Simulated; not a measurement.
**SrAlSi: a changed input and its effect**

System: SrAlSi (P-6m2, 3 atoms in the cell).
Method of run 1: DFT PBEsol, scalar-relativistic, plane waves, PAW, no spin polarisation.

The structure derives from a Materials Project entry. Text and figures count atoms from 1; the logs count them from 0 in places.

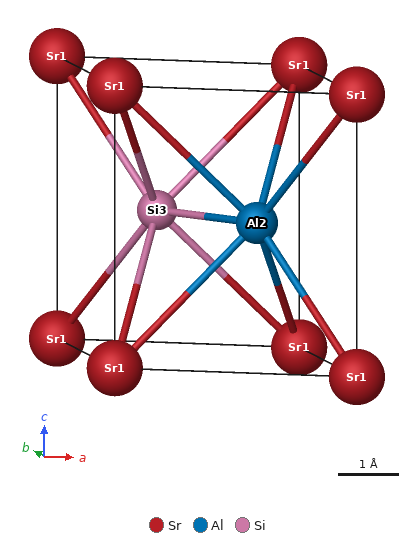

**Figure 1.** The structure (ball-and-stick view of the cell of the calculation, seen slightly off an axis; atoms are numbered from 1 in the order of the input). Near neighbours in the crystal (not all of them lie inside the picture): Sr has 6 Al at 3.43 Å and 6 Si at 3.43 Å; Al has 3 Si at 2.45 Å and 6 Sr at 3.43 Å; Si has 3 Al at 2.45 Å and 6 Sr at 3.43 Å.

**The input, run 1**
```yaml
crystal:
  lattice:
    - [4.2497802178, 0.0, 0.0]
    - [-2.1248901089, 3.6804176291, 0.0]
    - [0.0, 0.0, 4.77949609]
  atoms:
    - { symbol: Sr, position: [0.0, 0.0, 0.0] }
    - { symbol: Al, position: [0.66666667, 0.33333333, 0.5] }
    - { symbol: Si, position: [0.33333333, 0.66666667, 0.5] }
basis:
  ecutwfc: 420
kpoints:
  mp_grid: { grid: [6, 6, 4] }
hamiltonian:
  xc: pbesol
scf:
  occupations: { method: gaussian, width: 0.1 }
output:
  forces: true
  stress: true
  eigenvalues: true
```

Hardware: 1 thread of an Arm (aarch64) CPU, shared host.

**Output, shortened to warnings, some set-up lines, iterations and results (run 1)**
```
Basis set: ecut = 420 eV, 1473 PW (Γ), exchange–correlation on 60×60×64 points (8 copies of the dense FFT grid, shifted against one another)
Symmetry: 12 space group operations
k-points: 21 of 144 (time reversal used)
Initial density: superposition of atomic densities (neutral atoms: chi_scale 0, normalization atom), corrected by the library's trained network
[...]
SCF iter   1: F=—  HF=-4639.507150 eV  |F-HF|=—  |Δ(HF+E_count)|=         —  Δρ=4.03e-3  dr2=3.31e-2  ethr=1.77e-3  ⟨swp⟩=7.0  Hψ=2036  notcnv=0
SCF iter   2: F=—  HF=-4639.497511 eV  |F-HF|=—  |Δ(HF+E_count)|=   9.64e-3  Δρ=1.32e-3  dr2=1.75e-3  ethr=1.95e-4  ⟨swp⟩=2.1  Hψ=530  notcnv=0  defer=1
SCF iter   3: F=—  HF=-4639.497222 eV  |F-HF|=—  |Δ(HF+E_count)|=   2.89e-4  Δρ=5.92e-4  dr2=2.84e-4  ethr=1.03e-5  ⟨swp⟩=2.0  Hψ=353  notcnv=0  defer=1
SCF iter   4: F=—  HF=-4639.497222 eV  |F-HF|=—  |Δ(HF+E_count)|=   7.45e-7  Δρ=1.69e-4  dr2=2.11e-5  ethr=1.67e-6  ⟨swp⟩=1.0  Hψ=270  notcnv=0  defer=1
SCF iter   5: F=—  HF=-4639.497207 eV  |F-HF|=—  |Δ(HF+E_count)|=   1.54e-5  Δρ=2.70e-5  dr2=4.44e-7  ethr=1.24e-7  ⟨swp⟩=2.0  Hψ=403  notcnv=0  defer=1
SCF iter   6: F=-4639.497207 eV  HF=-4639.497207 eV  |F-HF|=1.87e-8  |Δ(HF+E_count)|=   5.24e-8  Δρ=3.64e-6  dr2=2.71e-8  ethr=5.88e-10  ⟨swp⟩=8.0  Hψ=1601  notcnv=0
SCF 1 converged in 6 iterations: F = -4639.497207 eV  dr2 = 2.71e-8
SCF converged after 6 iterations
Free energy (F): -4639.497207 eV
Harris-Foulkes:  -4639.497207 eV  (|F-HF|=1.87e-8)
Internal energy: -4639.488651 eV  (E = F + TS)
E sigma→0 (E₀):  -4639.492929 eV
Entropy (-TS):   -0.008556 eV (-2.852 meV/atom)
Fermi energy:    7.038153 eV
--- Per-component energies (eV) ---
  E_band       = -88.340553
  E_kinetic    = 306.885264
  E_local      = -704.858390  (includes V_loc(G=0)·N_el)
  E_nonlocal   = 239.429643
  E_hartree    = 177.163841
  E_xc         = -264.869596
  E_vxc        = -236.404282  (∫ρ·V_xc dr)
  E_paw        = -3598.216386  (= ΣΔE_a)
  E_vpaw       = -47.719392  (= ΣTr[D̂ρ^β])
  E_aug_tail   = 0.000002  (compensation charges beyond the density's cutoff)
  E_ewald      = -795.208076
  E_core_change = 0.185047  (= ΣΔE_core)
  E_smearing   = -0.008556  (= −TS)
  E_closure    = -0.000000  (closes the sum)
  Σ components = -4639.497207   (vs F -4639.497207, Δ=0.00e0)
--- Forces (eV/Å), atoms counted from 1 ---
  atom   1  Sr     0.00000000    -0.00000000     0.00000000
  atom   2  Al     0.00000000     0.00000000     0.00000000
  atom   3  Si     0.00000000    -0.00000000     0.00000000
  max |Σ_I F_I| component: 6.48e-17 eV/Å
--- Stress (GPa, compression-positive) ---
       -0.985504       0.000000       0.000000
        0.000000      -0.985504       0.000000
        0.000000       0.000000      -1.998198
  P = ⅓ Tr σ = -1.3231 GPa (-13.231 kbar)
```

For run 2 the input was changed thus:
```diff
-    - [4.2497802178, 0.0, 0.0]
-    - [-2.1248901089, 3.6804176291, 0.0]
-    - [0.0, 0.0, 4.77949609]
+    - [4.2418233349, 0.0, 0.0]
+    - [-2.1209116674, 3.6735267664, 0.0]
+    - [0.0, 0.0, 4.6359118458]
-    - { symbol: Al, position: [0.66666667, 0.33333333, 0.5] }
-    - { symbol: Si, position: [0.33333333, 0.66666667, 0.5] }
+    - { symbol: Al, position: [0.6666666667, 0.3333333333, 0.5] }
+    - { symbol: Si, position: [0.3333333333, 0.6666666667, 0.5] }
-  mp_grid: { grid: [6, 6, 4] }
+  mp_grid: { grid: [12, 12, 10] }
```

What does this change do to the results?

With the same functional and potentials, run 2 lies 3.4 meV per atom lower (other lines of the input change too). The pressure goes from −1.32 to 0.03 GPa. The volume per atom goes from 24.92 to 24.08 Å³. The SCF takes 7 iterations against 6. The irreducible k-points go from 21 to 114. The plane waves at Γ go from 1473 to 1413.

**Output, shortened to warnings, some set-up lines, iterations and results (run 2)**
```
Basis set: ecut = 420 eV, 1413 PW (Γ), exchange–correlation on 60×60×64 points (8 copies of the dense FFT grid, shifted against one another)
Symmetry: 12 space group operations
k-points: 114 of 1440 (time reversal used)
Initial density: superposition of atomic densities (neutral atoms: chi_scale 0, normalization atom), corrected by the library's trained network
[...]
SCF iter   1: F=—  HF=-4639.516689 eV  |F-HF|=—  |Δ(HF+E_count)|=         —  Δρ=4.14e-3  dr2=3.13e-2  ethr=1.77e-3  ⟨swp⟩=6.9  Hψ=11128  notcnv=0
SCF iter   2: F=—  HF=-4639.511042 eV  |F-HF|=—  |Δ(HF+E_count)|=   5.65e-3  Δρ=2.64e-3  dr2=1.39e-2  ethr=1.84e-4  ⟨swp⟩=1.1  Hψ=2421  notcnv=0  defer=2
SCF iter   3: F=—  HF=-4639.508016 eV  |F-HF|=—  |Δ(HF+E_count)|=   3.03e-3  Δρ=9.33e-4  dr2=1.80e-3  ethr=8.20e-5  ⟨swp⟩=2.0  Hψ=1964  notcnv=0  defer=2
SCF iter   4: F=—  HF=-4639.507350 eV  |F-HF|=—  |Δ(HF+E_count)|=   6.66e-4  Δρ=2.52e-4  dr2=6.66e-5  ethr=1.06e-5  ⟨swp⟩=2.1  Hψ=1924  notcnv=0  defer=2
SCF iter   5: F=—  HF=-4639.507321 eV  |F-HF|=—  |Δ(HF+E_count)|=   2.91e-5  Δρ=9.23e-5  dr2=1.86e-5  ethr=3.92e-7  ⟨swp⟩=2.5  Hψ=2245  notcnv=0  defer=3
SCF iter   6: F=—  HF=-4639.507315 eV  |F-HF|=—  |Δ(HF+E_count)|=   5.63e-6  Δρ=2.30e-5  dr2=1.17e-6  ethr=1.09e-7  ⟨swp⟩=2.0  Hψ=1850  notcnv=0  defer=3
SCF iter   7: F=-4639.507314 eV  HF=-4639.507315 eV  |F-HF|=4.92e-8  |Δ(HF+E_count)|=   3.77e-7  Δρ=5.83e-6  dr2=6.16e-8  ethr=5.88e-10  ⟨swp⟩=5.7  Hψ=7928  notcnv=0
SCF 1 converged in 7 iterations: F = -4639.507314 eV  dr2 = 6.16e-8
SCF converged after 7 iterations
Free energy (F): -4639.507314 eV
Harris-Foulkes:  -4639.507315 eV  (|F-HF|=4.92e-8)
Internal energy: -4639.500717 eV  (E = F + TS)
E sigma→0 (E₀):  -4639.504016 eV
Entropy (-TS):   -0.006597 eV (-2.199 meV/atom)
Fermi energy:    7.451568 eV
--- Per-component energies (eV) ---
  E_band       = -82.336971
  E_kinetic    = 308.052770
  E_local      = -693.484830  (includes V_loc(G=0)·N_el)
  E_nonlocal   = 239.630304
  E_hartree    = 174.176565
  E_xc         = -265.415210
  E_vxc        = -237.120950  (∫ρ·V_xc dr)
  E_paw        = -3598.276664  (= ΣΔE_a)
  E_vpaw       = -47.764698  (= ΣTr[D̂ρ^β])
  E_aug_tail   = 0.000002  (compensation charges beyond the density's cutoff)
  E_ewald      = -804.368701
  E_core_change = 0.185047  (= ΣΔE_core)
  E_smearing   = -0.006597  (= −TS)
  E_closure    = -0.000000  (closes the sum)
  Σ components = -4639.507314   (vs F -4639.507314, Δ=0.00e0)
--- Forces (eV/Å), atoms counted from 1 ---
  atom   1  Sr     0.00000000     0.00000000     0.00000000
  atom   2  Al    -0.00000000    -0.00000000     0.00000000
  atom   3  Si    -0.00000000     0.00000000     0.00000000
  max |Σ_I F_I| component: 3.70e-17 eV/Å
--- Stress (GPa, compression-positive) ---
        0.038391      -0.000000      -0.000000
        0.000000       0.038391       0.000000
       -0.000000       0.000000       0.008086
  P = ⅓ Tr σ = 0.0283 GPa (0.283 kbar)
```

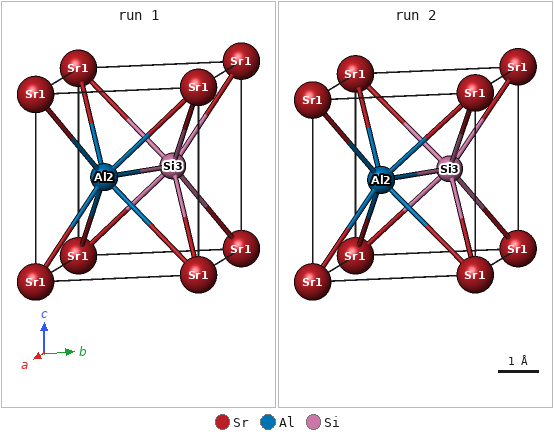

**Figure 2.** The two input geometries at one scale (ball-and-stick view of the cell of the calculation, seen slightly off an axis). The atoms keep their places relative to the cell (all moves are under 0.005 Å). Cell: a = b 4.250 → 4.242 Å (−0.2 %), c 4.779 → 4.636 Å (−3.0 %). Volume −3.4 %. Among the contacts that change: Sr1–Si3 3.425 → 3.372 Å, Sr1–Al2 3.425 → 3.372 Å, Al2–Si3 2.454 → 2.449 Å.

**The two runs side by side**

| quantity | run 1 | run 2 |
| --- | --- | --- |
| outcome | converged | converged |
| free energy per atom (eV) | −1546.4991 | −1546.5024 |
| energy per atom, smearing taken to zero (eV) | −1546.4976 | −1546.5013 |
| gap on the mesh (eV) | 0.00 | 0.00 |
| pressure (GPa) | −1.32 | 0.03 |
| volume per atom (Å³) | 24.92 | 24.08 |
| largest force (eV/Å) | 0.000 | 0.000 |
| SCF iterations | 6 | 7 |
| irreducible k-points | 21 | 114 |
| plane waves at Γ | 1473 | 1413 |
| wall time (shared host) | 4 s | 19 s |
